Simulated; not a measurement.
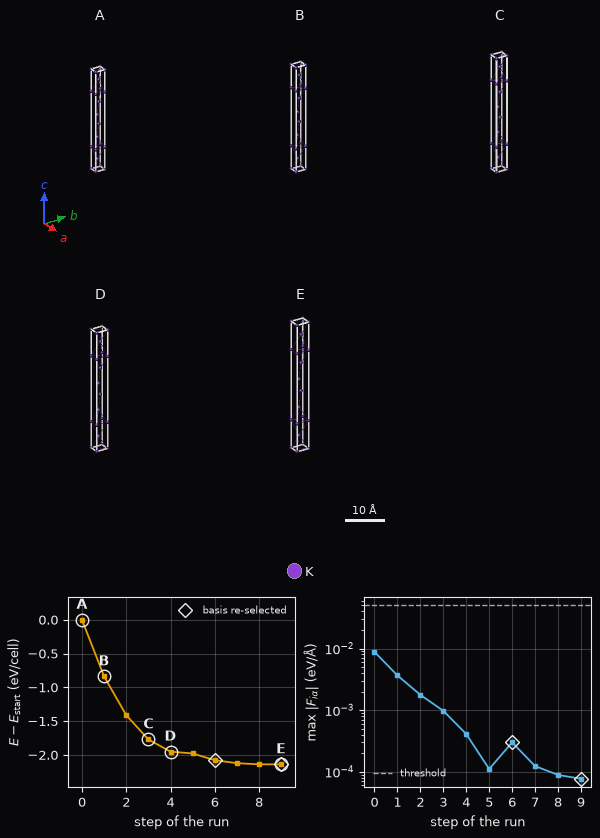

Frames of a relaxation of a crystal of K (a generated structure, set up in R-3m) (coarse preliminary run), marked on the history of the run. The picture is a ball-and-stick view of the conventional cell (3 times the calculation's cell), seen slightly off an axis. Lengths and directions refer to the drawn axes.

Case: Ag → K on all its sites, cell and atoms relaxed.

Level of theory: DFT PBEsol, scalar-relativistic, plane waves, PAW. (plane-wave cutoff 420 eV; k-point mesh 6 × 6 × 6; occupations gaussian; smearing width 0.1 eV; no spin polarisation; cell and atoms relaxed; force threshold 0.05 eV/Å; at most 60 steps)

### Describe the path.

The atoms keep their places relative to the cell (all moves are under 0.005 Å). The volume changes by +108.2 %, with a = b 3.628 → 4.650 Å (+28.2 %), c 26.633 → 33.757 Å (+26.7 %). Among the contacts that change: K–K 3.628 → 4.650 Å, K–K 3.624 → 4.612 Å. The space group stays R-3m (No. 166). The energy falls by 2.138 eV per cell of the calculation in 7 accepted moves (9 points after the start). Largest force component: 0.0088 eV/Å at the start, under 0.0001 eV/Å at the end. Pressure: 10.81 GPa at the start and 0.06 GPa at the end. At 2 points the geometry stayed and the basis and grid were re-selected for the new cell (energy shift of 99.8 meV per cell of the calculation at most each time). Cost: 31 s on 1 thread of Arm Neoverse V2, on a shared host, peak memory 0.43 GiB. Energy changes below include the shifts from bases selected anew. From step 0 to 1: volume +15.1 %, energy −0.837 eV per cell of the calculation. From step 1 to 3: volume +30.3 %, energy −0.933 eV per cell of the calculation. From step 3 to 4: volume +13.2 %, energy −0.180 eV per cell of the calculation. From step 4 to 9: volume +22.6 %, energy −0.188 eV per cell of the calculation.

| step | E − E(0), meV/atom | largest force component, eV/Å | pressure, GPa | volume, Å³/atom | note |
| --- | --- | --- | --- | --- | --- |
| 0 | 0.00 | 0.0088 | 10.81 | 33.735 |  |
| 1 | -279.08 | 0.0037 | 6.94 | 38.839 |  |
| 2 | -470.15 | 0.0018 | 4.17 | 44.462 |  |
| 3 | -590.00 | 0.0010 | 2.22 | 50.600 |  |
| 4 | -650.10 | 0.0004 | 0.74 | 57.259 |  |
| 5 | -659.00 | 0.0001 | -0.01 | 61.252 |  |
| 6 | -692.26 | 0.0003 | 0.74 | 61.252 | same geometry, new basis |
| 7 | -706.91 | 0.0001 | 0.36 | 65.581 |  |
| 8 | -712.69 | 0.0001 | 0.05 | 70.224 |  |
| 9 | -712.74 | 0.0001 | 0.06 | 70.224 | same geometry, new basis |
